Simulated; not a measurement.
**Ir: 5 runs along one coordinate**

System: Ir (Immm, 1 atom in the cell).
Method: DFT r2SCAN, scalar-relativistic, plane waves, PAW, no spin polarisation.

The 5 runs differ only in the geometry, by a strain of the cell at fixed fractional positions. Against run 3, the strain is εxx = −0.02 η, εxy = η and εyy = −0.02 η. The structure derives from an entry of the Crystallography Open Database.

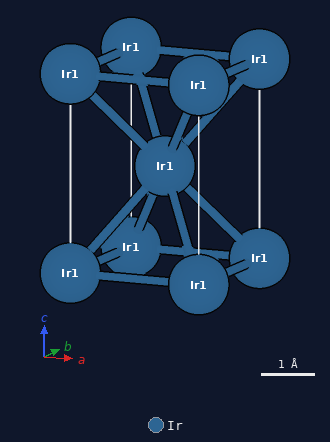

Figure 1. The structure of run 3 (ball-and-stick view of the cell 2 times as large as that of the calculation, set on its symmetry axes, seen at an oblique angle; atoms are numbered from 1 in the order of the input). An atom can appear more than once, as a periodic image.

### Input of run 3
```yaml
crystal:
  lattice:
    - [0.0360396511, 1.9221147239, 1.9221147239]
    - [1.9221147239, 0.0360396511, 1.9221147239]
    - [1.958154375, 1.958154375, 0.0]
  atoms:
    - { symbol: Ir, position: [0.0, 0.0, 0.0] }
basis:
  ecutwfc: 500
kpoints:
  mp_grid: { grid: [26, 26, 26] }
hamiltonian:
  xc: r2scan
scf:
  occupations: { method: gaussian, width: 0.15 }
output:
  forces: true
  stress: true
  eigenvalues: true
```

Command:
```bash
dft run input.yaml --threads 1 --pin off --max-ram 2560MiB --backend cpu --events-out ev --progress --plain --runs-dir out
```

Run 4 differs from it as follows:
```diff
-    - [0.0360396511, 1.9221147239, 1.9221147239]
-    - [1.9221147239, 0.0360396511, 1.9221147239]
-    - [1.958154375, 1.958154375, 0.0]
+    - [0.1081189532, 1.9221147239, 1.9221147239]
+    - [1.9221147239, 0.1081189532, 1.9221147239]
+    - [2.0302336771, 2.0302336771, 0.0]
```

### Results, with one run withheld

| run | strain parameter η (%) | free energy per atom, from the lowest run given (meV) | pressure (GPa) |
| --- | --- | --- | --- |
| 1 | −9.3783 | 264.30 | 11.77 |
| 2 | −5.6270 | 52.86 | 2.92 |
| 3 | 0.0000 | 0.00 | 0.74 |
| 4 | 3.7513 | ? | ? |
| 5 | 4.6866 | 198.14 | 8.98 |

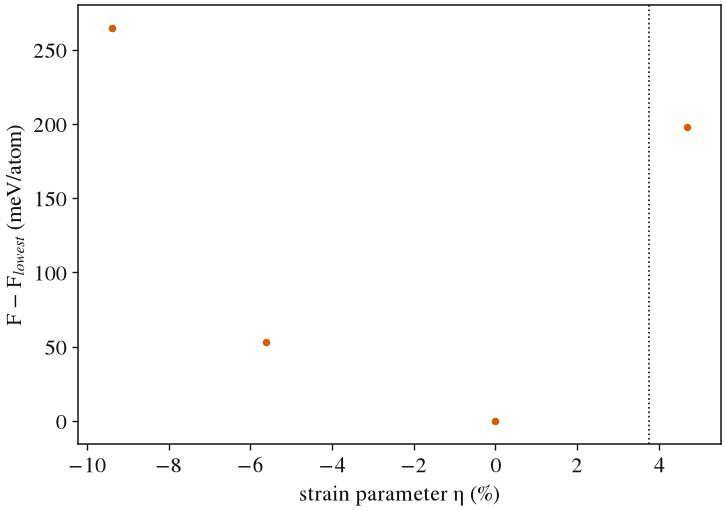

Figure 2. Free energy per atom of the runs given; the dotted line marks run 4.

Fit the runs given and predict run 4.

A quadratic polynomial in the coordinate, fitted to the 4 runs given, misses them by at most 0.01 meV per atom. With x = η + 2.5797, it reads F = −15.145 − 7.0475 x + 5.0094 x² (meV per atom). At run 4 it gives 141.02 meV per atom, and the run itself gives 141.04. The fit has its minimum at η = −1.8763 %.

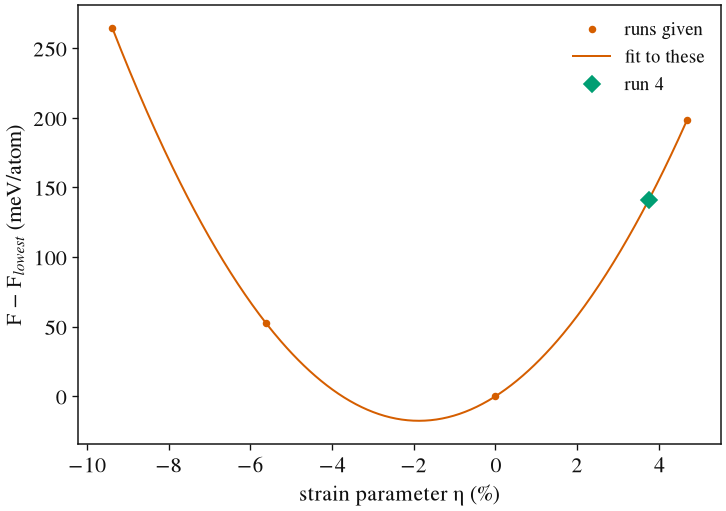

Figure 3. The fit and the withheld run.

### Output, shortened to warnings, some set-up lines, iterations and results (run 4)
```
Basis set: ecut = 500 eV, 343 PW (Γ), exchange–correlation on 80×80×96 points (64 copies of the dense FFT grid, shifted against one another)
Symmetry: 8 space group operations
k-points: 2471 of 17576
Initial density: superposition of atomic densities (neutral atoms: chi_scale 0, normalization atom), corrected by the library's trained network
[...]
SCF iter   1: F=—  HF=-11948.543337 eV  |F-HF|=—  |Δ(HF+E_count)|=         —  Δρ=1.21e-2  dr2=8.81e-3  dr2_τ=3.96e-2  ethr=1.77e-3  ⟨swp⟩=5.0  Hψ=184485  notcnv=0
SCF iter   2: F=—  HF=-11948.570753 eV  |F-HF|=—  |Δ(HF+E_count)|=   2.74e-2  Δρ=7.36e-3  dr2=3.26e-3  dr2_τ=3.89e-4  ethr=5.19e-5  ⟨swp⟩=2.4  Hψ=65013  notcnv=0  defer=42
SCF iter   3: F=—  HF=-11948.571143 eV  |F-HF|=—  |Δ(HF+E_count)|=   3.90e-4  Δρ=9.01e-4  dr2=8.28e-5  dr2_τ=2.07e-5  ethr=1.92e-5  ⟨swp⟩=2.0  Hψ=42614  notcnv=0  defer=42
SCF iter   4: F=—  HF=-11948.571141 eV  |F-HF|=—  |Δ(HF+E_count)|=   2.66e-6  Δρ=1.61e-4  dr2=2.12e-6  dr2_τ=1.07e-6  ethr=4.87e-7  ⟨swp⟩=2.0  Hψ=44421  notcnv=0  defer=43
SCF iter   5: F=—  HF=-11948.571142 eV  |F-HF|=—  |Δ(HF+E_count)|=   1.03e-6  Δρ=5.22e-5  dr2=1.87e-7  dr2_τ=5.57e-8  ethr=1.25e-8  ⟨swp⟩=2.5  Hψ=48427  notcnv=0  defer=45
SCF iter   6: F=-11948.571142 eV  HF=-11948.571142 eV  |F-HF|=1.18e-8  |Δ(HF+E_count)|=   1.75e-7  Δρ=1.85e-5  dr2=2.97e-8  dr2_τ=2.67e-9  ethr=5.88e-10  ⟨swp⟩=5.9  Hψ=136657 …
SCF 1 converged in 6 iterations: F = -11948.571142 eV  dr2 = 2.97e-8
SCF converged after 6 iterations
Free energy (F): -11948.571142 eV
Harris-Foulkes:  -11948.571142 eV  (|F-HF|=1.18e-8)
Internal energy: -11948.560681 eV  (E = F + TS)
E sigma→0 (E₀):  -11948.565911 eV
Entropy (-TS):   -0.010461 eV (-10.461 meV/atom)
Fermi energy:    25.497964 eV
--- Per-component energies (eV) ---
  E_band       = -100.941722
  E_kinetic    = 624.238910
  E_local      = -1073.995690  (includes V_loc(G=0)·N_el)
  E_nonlocal   = 74.138955
  E_hartree    = 413.817798
  E_xc         = -255.642243
  E_vxc        = -333.821916  (∫ρ·V_xc dr)
  E_paw        = -9249.838763  (= ΣΔE_a)
  E_vpaw       = -239.864570  (= ΣTr[D̂ρ^β])
  E_aug_tail   = -0.000014  (compensation charges beyond the density's cutoff)
  E_vtau       = 20.721576  (kinetic-family band-sum trace: ∫τ·v_τ [+ j·A + Jᵃ·Aᵃ] dr)
  E_ewald      = -2480.962740
  E_core_change = -0.316894  (= ΣΔE_core)
  E_smearing   = -0.010461  (= −TS)
  E_closure    = 0.000000  (closes the sum)
  Σ components = -11948.571142   (vs F -11948.571142, Δ=0.00e0)
--- Forces (eV/Å), atoms counted from 1 ---
  atom   1  Ir     0.00000000    -0.00000000    -0.00000000
  max |Σ_I F_I| component: 2.47e-32 eV/Å
--- Stress (GPa, compression-positive) ---
        9.966451     -31.250947      -0.000000
      -31.250947       9.966451      -0.000000
       -0.000000      -0.000000      -0.170141
  P = ⅓ Tr σ = 6.5876 GPa (65.876 kbar)
```

Notes: Spin–orbit coupling is left out, which matters for Ir.

Timing: 5 timed runs behind this (r2SCAN single point) took 52 to 59 s of wall time each (median 58 s), on one thread of Arm Neoverse V1. The hosts were shared, and the program was a development build.
